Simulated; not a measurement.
# BaSi2: electron–phonon coupling

Aim: for BaSi2, relax to small forces and stress and compute electron–phonon coupling and what follows from it.

Method: DFT PBE, scalar-relativistic, plane waves, PAW.

1 further run of the same task is left out (set aside as unsound or not needed).

**What was measured.**

“Enhancing the superconducting transition temperature of BaSi2 by structural tuning”, 2010, arxiv:1011.1351 quotes, for a bulk crystal of BaSi2: superconducting tc 6.8 K.

The results are compared with them further down.

## Step 1: The system as given

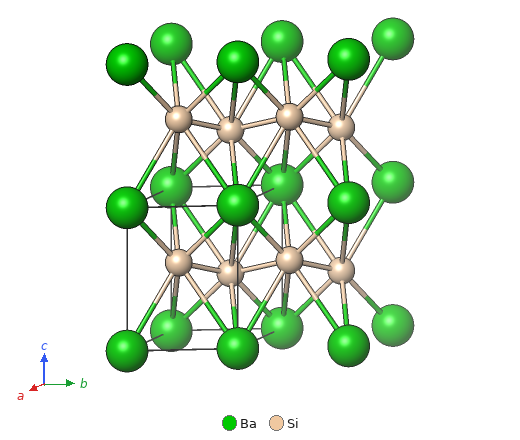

Start, viewed slightly off an axis; barium green, silicon light orange. 1×2×2 cells are drawn. Atoms on the faces are drawn again on the opposite ones.

Coordinates:

```
CELL_PARAMETERS angstrom
4.07137 0.00000 0.00000
-2.03568 3.52591 0.00000
0.00000 0.00000 5.33728
ATOMIC_POSITIONS crystal
Ba 0.00000 0.00000 0.00000
Si 0.66667 0.33333 0.56386
Si 0.33333 0.66667 0.43614
```

It goes back to an entry of the Materials Project, which need not be the stable form.

This cell was relaxed beforehand with the same method: volume 25.54 Å³/atom, gap on the mesh none (metal).

## Step 2: Relaxing to 0.001 eV/Å, with the smearing for a metal

Response runs need a geometry at rest under their own mesh and occupations; hence this stricter relaxation.

File input.yaml:

```yaml
crystal:
  lattice:
    - [4.0713672189, 0.0, 0.0]
    - [-2.0356836095, 3.5259074397, 0.0]
    - [0.0, 0.0, 5.3372837552]
  atoms:
    - { symbol: Ba, position: [0.0, 0.0, 0.0] }
    - { symbol: Si, position: [0.6666666667, 0.3333333333, 0.5638616167] }
    - { symbol: Si, position: [0.3333333333, 0.6666666667, 0.4361383833] }
basis:
  ecutwfc: 420
kpoints:
  mp_grid: { grid: [12, 12, 8] }
hamiltonian:
  xc: pbe
scf:
  occupations: { method: fermi_dirac, width: 0.15 }
output:
  forces: true
  stress: true
  eigenvalues: true
relax:
  adjacent_minimum: "off"
  f_tol: 0.001
  max_steps: 60
  cell: { stress_tol: 0.01 }
```

On the command line:

```bash
dft run input.yaml --threads 4 --pin off --max-ram 10240MiB --backend cpu --events-out ev --progress --plain --runs-dir out
```

Log:

```text
Warning: RAYON_NUM_THREADS=4 ignored (pool sized by the plan → 4); use --threads N
Engine: dft, x86_64-unknown-linux-gnu
Pseudopotentials: kind: paw
Pseudopotential: Ba, paw, valence charge 10, recommended cutoff 420 eV (normal), Ba.paw
Pseudopotential: Si, paw, valence charge 4, recommended cutoff 420 eV (normal), Si.paw
Functional definition: PBE
  parameter kappa = 0.804
  parameter beta = 0.06672455060314922
  exchange = pbe_x(kappa = kappa, mu = beta*pi^2/3)
  correlation = pbe_c(beta = beta)
Crystal: 3 atoms, lattice volume = 76.618 Å³
Basis set: ecut = 420 eV, 1481 PW (Γ), exchange–correlation on 60×60×72 points (8 copies of the dense FFT grid, shifted against one another)
Bands: 13, of which v1, the nominal top of the filled ones, is band 9 counted from 1 (8 counted from 0)
Symmetry: 12 space group operations
Space group: P-3m1 (ITA 164), of the structure as read, at distance tolerance 4.2e-5 Å
k-points: 131 of 1152
Non-local potential: Ba, projectors of the file, l = 0: 3, l = 1: 2, l = 2: 2, l = 3: 2
Non-local potential: Si, projectors of the file, l = 0: 2, l = 1: 2, l = 2: 2
PAW form: soft (Blöchl's): semilocal exchange-correlation on the pseudo side does not see the compensation charge
PAW one-centre angular grid: Ba, 194 points (default); XC on 64 Gauss nodes
PAW one-centre angular grid: Si, 110 points (default); XC on 64 Gauss nodes
Initial density: superposition of atomic densities (neutral atoms: chi_scale 0, normalization atom), corrected by the library's trained network
Initial wavefunctions: pseudopotential atomic-orbital guess
Functional: x = pbe(κ = 0.804, μ = 0.2195149727645171), c = pbe(β = 0.06672455060314922)
SCF iter   1: F=—  HF=-7222.306559 eV  |F-HF|=—  |Δ(HF+E_count)|=         —  Δρ=2.46e-3  dr2=9.47e-3  ethr=1.77e-3  ⟨swp⟩=6.5  Hψ=11859  notcnv=0
preconditioner: auto → Kerker (q_TF=auto, 2.143 Å⁻¹)  [metal: Δε(μ)=0.043 eV  Ē_g=9.873 eV  σ=0.150 eV  W_gap=0.07  n_scr=20 (ndim 8)  ℏωp=17.0 eV  f_vac=0.000  D(μ)=0.96/eV (n_scr^D=2)]
SCF iter   2: F=—  HF=-7222.305029 eV  |F-HF|=—  |Δ(HF+E_count)|=   1.53e-3  Δρ=1.52e-3  dr2=3.89e-3  ethr=5.26e-5  ⟨swp⟩=1.4  Hψ=3102  notcnv=0
SCF iter   3: F=—  HF=-7222.304208 eV  |F-HF|=—  |Δ(HF+E_count)|=   8.21e-4  Δρ=1.76e-4  dr2=2.22e-5  ethr=2.16e-5  ⟨swp⟩=2.0  Hψ=2204  notcnv=0
SCF iter   4: F=—  HF=-7222.304167 eV  |F-HF|=—  |Δ(HF+E_count)|=   4.10e-5  Δρ=7.48e-5  dr2=6.04e-6  ethr=1.23e-7  ⟨swp⟩=2.3  Hψ=2791  notcnv=0
SCF iter   5: F=—  HF=-7222.304168 eV  |F-HF|=—  |Δ(HF+E_count)|=   3.29e-7  Δρ=1.86e-5  dr2=5.73e-7  ethr=3.35e-8  ⟨swp⟩=2.7  Hψ=2709  notcnv=0
SCF iter   6: F=-7222.304168 eV  HF=-7222.304168 eV  |F-HF|=1.15e-8  |Δ(HF+E_count)|=   3.49e-8  Δρ=4.77e-6  dr2=4.01e-8  ethr=5.56e-10  ⟨swp⟩=5.9  Hψ=9499  notcnv=0
SCF 1 converged in 6 iterations: F = -7222.304168 eV  dr2 = 4.01e-8
relax step   1: F+E_penalty+E_count = -7222.30416755 eV  Δ(F+E_penalty+E_count) = +0.000e0 eV  max|allowed force component| = 6.401e-2 eV/Å  Δτ_max = 0.0000 Å  P = +0.032 GPa  Ω = 76.618 Å³  (6 SCF iters, dr2 threshold 1.00e-7 eV, accepted)
Crystal: 3 atoms, lattice volume = 76.799 Å³
Initial density: handed on by an earlier stage of this run
Initial wavefunctions: those handed on with the density
iter 1 solved again at ethr=8.44e-7 eV; its pass at ethr=3.10e-3 eV (dr2=1.52e-4 eV) is discarded
SCF iter   1: F=—  HF=-7222.305091 eV  |F-HF|=—  |Δ(HF+E_count)|=         —  Δρ=3.56e-4  dr2=1.58e-4  ethr=8.44e-7  ⟨swp⟩=2.5  Hψ=12640  notcnv=0
preconditioner: auto → Kerker (q_TF=auto, 2.142 Å⁻¹)  [metal: Δε(μ)=0.017 eV  Ē_g=9.879 eV  σ=0.150 eV  W_gap=0.03  n_scr=20 (ndim 8)  ℏωp=16.9 eV  f_vac=0.000  D(μ)=1.03/eV (n_scr^D=2)]
SCF iter   2: F=—  HF=-7222.305041 eV  |F-HF|=—  |Δ(HF+E_count)|=   4.91e-5  Δρ=2.28e-4  dr2=6.77e-5  ethr=8.44e-7  ⟨swp⟩=1.0  Hψ=1703  notcnv=0
SCF iter   3: F=—  HF=-7222.305032 eV  |F-HF|=—  |Δ(HF+E_count)|=   9.36e-6  Δρ=2.98e-5  dr2=8.48e-7  ethr=3.76e-7  ⟨swp⟩=2.3  Hψ=2286  notcnv=0
SCF iter   4: F=-7222.305032 eV  HF=-7222.305032 eV  |F-HF|=1.20e-8  |Δ(HF+E_count)|=   2.49e-7  Δρ=6.45e-6  dr2=2.99e-8  ethr=1.42e-9  ⟨swp⟩=6.1  Hψ=9273  notcnv=0
SCF 2 converged in 4 iterations: F = -7222.305032 eV  dr2 = 2.99e-8
relax step   2: F+E_penalty+E_count = -7222.30503239 eV  Δ(F+E_penalty+E_count) = -8.648e-4 eV  max|allowed force component| = 2.846e-2 eV/Å  Δτ_max = 0.0089 Å  P = -0.143 GPa  Ω = 76.799 Å³  energy of the carried Pulay correction = -1.222e-5 eV  (4 SCF iters, dr2 threshold 2.56e-7 eV, accepted)
Crystal: 3 atoms, lattice volume = 76.665 Å³
Basis set: ecut = 420 eV, 1457 PW (Γ), exchange–correlation on 60×60×72 points (8 copies of the dense FFT grid, shifted against one another)
iter 1 solved again at ethr=3.04e-7 eV; its pass at ethr=3.10e-3 eV (dr2=5.47e-5 eV) is discarded
SCF iter   1: F=—  HF=-7222.305451 eV  |F-HF|=—  |Δ(HF+E_count)|=         —  Δρ=2.42e-4  dr2=5.54e-5  ethr=3.04e-7  ⟨swp⟩=2.7  Hψ=12627  notcnv=0
preconditioner: auto → Kerker (q_TF=auto, 2.143 Å⁻¹)  [metal: Δε(μ)=0.023 eV  Ē_g=9.879 eV  σ=0.150 eV  W_gap=0.04  n_scr=20 (ndim 8)  ℏωp=17.0 eV  f_vac=0.000  D(μ)=1.05/eV (n_scr^D=2)]
SCF iter   2: F=—  HF=-7222.305421 eV  |F-HF|=—  |Δ(HF+E_count)|=   2.95e-5  Δρ=1.56e-4  dr2=2.40e-5  ethr=3.04e-7  ⟨swp⟩=1.0  Hψ=1703  notcnv=0
SCF iter   3: F=—  HF=-7222.305420 eV  |F-HF|=—  |Δ(HF+E_count)|=   1.59e-6  Δρ=1.96e-5  dr2=2.94e-7  ethr=1.33e-7  ⟨swp⟩=2.2  Hψ=2283  notcnv=0
SCF iter   4: F=-7222.305420 eV  HF=-7222.305420 eV  |F-HF|=3.80e-9  |Δ(HF+E_count)|=   1.23e-7  Δρ=3.74e-6  dr2=9.61e-9  ethr=5.18e-10  ⟨swp⟩=6.1  Hψ=9119  notcnv=0
SCF 3 converged in 4 iterations: F = -7222.305420 eV  dr2 = 9.61e-9
relax step   3: F+E_penalty+E_count = -7222.30541979 eV  Δ(F+E_penalty+E_count) = -3.874e-4 eV  max|allowed force component| = 8.348e-3 eV/Å  Δτ_max = 0.0067 Å  P = -0.092 GPa  Ω = 76.665 Å³  energy of the carried Pulay correction = -3.179e-6 eV  (4 SCF iters, dr2 threshold 9.32e-8 eV, accepted)
Crystal: 3 atoms, lattice volume = 76.481 Å³
iter 1 solved again at ethr=5.47e-8 eV; its pass at ethr=3.10e-3 eV (dr2=9.84e-6 eV) is discarded
SCF iter   1: F=—  HF=-7222.305528 eV  |F-HF|=—  |Δ(HF+E_count)|=         —  Δρ=1.16e-4  dr2=9.52e-6  ethr=5.47e-8  ⟨swp⟩=3.0  Hψ=12815  notcnv=0
preconditioner: auto → Kerker (q_TF=auto, 2.144 Å⁻¹)  [metal: Δε(μ)=0.009 eV  Ē_g=9.890 eV  σ=0.150 eV  W_gap=0.02  n_scr=20 (ndim 8)  ℏωp=17.0 eV  f_vac=0.000  D(μ)=1.06/eV (n_scr^D=2)]
SCF iter   2: F=—  HF=-7222.305505 eV  |F-HF|=—  |Δ(HF+E_count)|=   2.30e-5  Δρ=7.37e-5  dr2=4.12e-6  ethr=5.29e-8  ⟨swp⟩=1.0  Hψ=1703  notcnv=0
SCF iter   3: F=—  HF=-7222.305505 eV  |F-HF|=—  |Δ(HF+E_count)|=   1.67e-7  Δρ=8.49e-6  dr2=7.63e-8  ethr=2.29e-8  ⟨swp⟩=1.1  Hψ=1768  notcnv=0
SCF iter   4: F=-7222.305505 eV  HF=-7222.305505 eV  |F-HF|=6.02e-10  |Δ(HF+E_count)|=   1.95e-8  Δρ=1.76e-6  dr2=2.52e-9  ethr=1.40e-10  ⟨swp⟩=5.4  Hψ=7545  notcnv=0
SCF 4 converged in 4 iterations: F = -7222.305505 eV  dr2 = 2.52e-9
relax step   4: F+E_penalty+E_count = -7222.30550512 eV  Δ(F+E_penalty+E_count) = -8.532e-5 eV  max|allowed force component| = 1.138e-5 eV/Å  Δτ_max = 0.0031 Å  P = +0.018 GPa  Ω = 76.481 Å³  energy of the carried Pulay correction = +9.265e-6 eV  (4 SCF iters, dr2 threshold 2.51e-8 eV, accepted)
Crystal: 3 atoms, lattice volume = 76.502 Å³
iter 1 solved again at ethr=3.23e-9 eV; its pass at ethr=3.10e-3 eV (dr2=5.82e-7 eV) is discarded
SCF iter   1: F=—  HF=-7222.305530 eV  |F-HF|=—  |Δ(HF+E_count)|=         —  Δρ=2.68e-5  dr2=7.86e-7  ethr=3.23e-9  ⟨swp⟩=2.4  Hψ=12564  notcnv=0
preconditioner: auto → Kerker (q_TF=auto, 2.144 Å⁻¹)  [metal: Δε(μ)=0.010 eV  Ē_g=9.890 eV  σ=0.150 eV  W_gap=0.02  n_scr=20 (ndim 8)  ℏωp=17.0 eV  f_vac=0.000  D(μ)=1.06/eV (n_scr^D=2)]
SCF iter   2: F=—  HF=-7222.305507 eV  |F-HF|=—  |Δ(HF+E_count)|=   2.24e-5  Δρ=1.68e-5  dr2=3.40e-7  ethr=3.23e-9  ⟨swp⟩=1.9  Hψ=2337  notcnv=0
SCF iter   3: F=—  HF=-7222.305507 eV  |F-HF|=—  |Δ(HF+E_count)|=   7.92e-8  Δρ=2.55e-6  dr2=9.65e-9  ethr=1.89e-9  ⟨swp⟩=2.4  Hψ=2873  notcnv=0
SCF iter   4: F=-7222.305507 eV  HF=-7222.305507 eV  |F-HF|=9.09e-11  |Δ(HF+E_count)|=  9.60e-10  Δρ=8.05e-7  dr2=9.13e-10  ethr=1.04e-11  ⟨swp⟩=4.6  Hψ=5966  notcnv=0
SCF 5 converged in 4 iterations: F = -7222.305507 eV  dr2 = 9.13e-10
relax step   5: F+E_penalty+E_count = -7222.30550701 eV  Δ(F+E_penalty+E_count) = -1.897e-6 eV  max|allowed force component| = 2.469e-4 eV/Å  Δτ_max = 0.0002 Å  P = +0.001 GPa  Ω = 76.502 Å³  energy of the carried Pulay correction = +7.898e-6 eV  (4 SCF iters, dr2 threshold 1.87e-9 eV, accepted)
Initial wavefunctions: pseudopotential atomic-orbital guess (no wavefunctions were taken with the density)
iter 1 solved again at ethr=1.04e-7 eV; its pass at ethr=3.10e-3 eV (dr2=1.87e-5 eV) is discarded
SCF iter   1: F=—  HF=-7222.305521 eV  |F-HF|=—  |Δ(HF+E_count)|=         —  Δρ=3.03e-6  dr2=1.69e-9  ethr=1.04e-7  ⟨swp⟩=3.0  Hψ=17025  notcnv=0
eigensolver tolerance schedule: the retry pair's looser diagonalisation over-reported the residual by 11101.68 of it (diagonalisation noise at 0.59 of the residual, at the tolerance the schedule requests for it); recorded, not acted on — ethr = c·dr2/N_el stays at c = 1.0e-1
SCF iter   2: F=—  HF=-7222.305498 eV  |F-HF|=—  |Δ(HF+E_count)|=   2.24e-5  Δρ=1.60e-6  dr2=8.17e-10  ethr=9.37e-12  ⟨swp⟩=3.1  Hψ=4207  notcnv=0
SCF iter   3: F=—  HF=-7222.305498 eV  |F-HF|=—  |Δ(HF+E_count)|=   3.69e-9  Δρ=7.68e-7  dr2=3.23e-10  ethr=4.54e-12  ⟨swp⟩=2.2  Hψ=2115  notcnv=0
SCF iter   4: F=—  HF=-7222.305498 eV  |F-HF|=—  |Δ(HF+E_count)|=  9.05e-10  Δρ=1.31e-7  dr2=1.64e-11  ethr=1.79e-12  ⟨swp⟩=2.0  Hψ=2377  notcnv=0
SCF iter   5: F=-7222.305498 eV  HF=-7222.305498 eV  |F-HF|=1.82e-12  |Δ(HF+E_count)|=  2.18e-11  Δρ=1.84e-8  dr2=2.48e-13  ethr=1.00e-12  ⟨swp⟩=4.2  Hψ=7893  notcnv=0
SCF 6 converged in 5 iterations: F = -7222.305498 eV  dr2 = 2.48e-13
relax step   6: F+E_penalty+E_count = -7222.30549833 eV  Δ(F+E_penalty+E_count) = +8.686e-6 eV  max|allowed force component| = 2.383e-4 eV/Å  Δτ_max = 0.0000 Å  P = +0.001 GPa  Ω = 76.502 Å³  stress off target by 1.53e-3 GPa  SCF on the basis re-selected at this cell (its energy is not comparable with the rows above)  (5 SCF iters)
basis re-selected at this cell: Δ(F+E_penalty+E_count) = +8.686e-6 eV, ΔP = -0.000 GPa vs the last step (what re-selecting the basis moved, of the pressure what is left beyond the Pulay correction that the steps carried, after the strain that the cell walked since its last selection, with what the two solves' SCF thresholds leave and, on support functions, any second-order correction that the steps lacked; it is no measure of the basis error at this ecutwfc). This SCF's stress stands 1.53e-3 GPa from its target on what of the cell is left free (relax.cell.stress_tol is 1.00e-2 GPa) and its largest allowed force component is 2.38e-4 eV/Å (relax.f_tol is 1.00e-3 eV/Å): within both
SCF converged after 5 iterations
Free energy (F): -7222.305498 eV
Harris-Foulkes:  -7222.305498 eV  (|F-HF|=1.82e-12)
Internal energy: -7222.225626 eV  (E = F + TS)
E sigma→0 (E₀):  -7222.265562 eV
Entropy (-TS):   -0.079872 eV (-26.624 meV/atom)
Fermi energy:    8.760401 eV
--- Per-component energies (eV) ---
  E_band       = -20.956251
  E_kinetic    = 249.175590
  E_local      = -290.945616  (includes V_loc(G=0)·N_el)
  E_nonlocal   = 108.416189
  E_hartree    = 91.378704
  E_xc         = -278.995073
  E_vxc        = -229.969797  (∫ρ·V_xc dr)
  E_paw        = -6251.048552  (= ΣΔE_a)
  E_vpaw       = -40.390037  (= ΣTr[D̂ρ^β])
  E_aug_tail   = 0.000011  (compensation charges beyond the density's cutoff)
  E_ewald      = -850.206879
  E_smearing   = -0.079872  (= −TS)
  E_closure    = 0.000000  (closes the sum)
  Σ components = -7222.305498   (vs F -7222.305498, Δ=0.00e0)
--- Forces (eV/Å), atoms counted from 1 ---
  atom   1  Ba     0.00000000     0.00000000     0.00000000
  atom   2  Si     0.00000000    -0.00000000    -0.00023831
  atom   3  Si    -0.00000000     0.00000000     0.00023831
  max |Σ_I F_I| component: 9.25e-18 eV/Å
--- Stress (GPa, compression-positive) ---
        0.000028       0.000000       0.000000
        0.000000       0.000028      -0.000000
        0.000000      -0.000000       0.001528
  P = ⅓ Tr σ = 0.0005 GPa (0.005 kbar)
--- Band table (eV; the first three rows and the last of 131) ---
  k-point 0: bands = ["-19.0372", "-4.5228", "-3.9128", "-3.9128", "-2.1838", "5.8373", "6.8802", "6.8802", "7.6904", "8.8395", "10.6806", "10.6806", "12.1485"]
  k-point 1: bands = ["-19.0367", "-4.6053", "-3.9118", "-3.9118", "-2.0322", "5.4948", "6.9061", "6.9061", "8.0095", "8.8853", "10.4407", "10.4407", "11.9413"]
  k-point 2: bands = ["-19.0355", "-4.7765", "-3.9091", "-3.9091", "-1.6813", "4.8639", "6.9727", "6.9727", "8.5559", "9.0782", "10.0301", "10.0301", "11.5066"]
  k-point 130: bands = ["-18.9319", "-4.5454", "-4.5454", "-4.3699", "0.5931", "0.5931", "4.7031", "7.3617", "7.3617", "10.6997", "11.9385", "11.9385", "12.7707"]
--- Relaxed structure (5 steps of the walk, 5 accepted, 1 SCFs on fresh bases) ---
  F+E_penalty+E_count = -7222.30549833 eV   max|allowed force component| = 2.383e-4 eV/Å   (the final SCF, on the basis selected at the relaxed cell)
  cell:  # Å, volume = 76.5016 Å³
    - [4.078987121447567, 2.8921339645756697e-11, -3.031964155618025e-33]
    - [-2.039493560748831, 3.5325064688686942, 4.40567990089938e-19]
    - [-4.7318837959048105e-30, 6.669024688768728e-19, 5.309273814247794]
  atoms:
    - { symbol: Ba, position: [1.7941448021727287e-35, -9.551781318740989e-35, -2.3182538441796384e-69] }
    - { symbol: Si, position: [0.6666666666666667, 0.3333333333333333, 0.5603499998147157] }
    - { symbol: Si, position: [0.3333333333333335, 0.6666666666666667, 0.43965000018528444] }
```

Wall time 14 s (4 threads of Intel Xeon at 2.70GHz, shared host); peak memory 0.52 GiB.

Step by step:

```
step  energy from step 1 (eV/cell)  largest force component (eV/Å)  pressure (GPa)  volume (Å³)
   1                        0.0000                          0.0640            0.03        76.62
   2                       -0.0009                          0.0285           -0.14        76.80
   3                       -0.0013                          0.0083           -0.09        76.67
   4                       -0.0013                          0.0000            0.02        76.48
   5                       -0.0013                          0.0002            0.00        76.50
   6                       -0.0013                          0.0002            0.00        76.50
```

Step 1 is the start. Step 6 repeats the geometry before it on a plane-wave basis chosen anew for that cell, so its energy need not be comparable with the rows above.

|  | before | after | change |
| --- | --- | --- | --- |
| a (Å) | 4.071 | 4.079 | +0.2 % |
| b (Å) | 4.071 | 4.079 | +0.2 % |
| c (Å) | 5.337 | 5.309 | -0.5 % |
| volume (Å³/atom) | 25.54 | 25.50 | -0.2 % |
| shortest distance (Å) | 2.447 | 2.441 | -0.3 % |
| space group (0.01 Å) | P-3m1 | P-3m1 | same |

Forces and stress were held to the start's 12 operations: a distortion of lower symmetry was not tested.

[end of part 1 of 2]
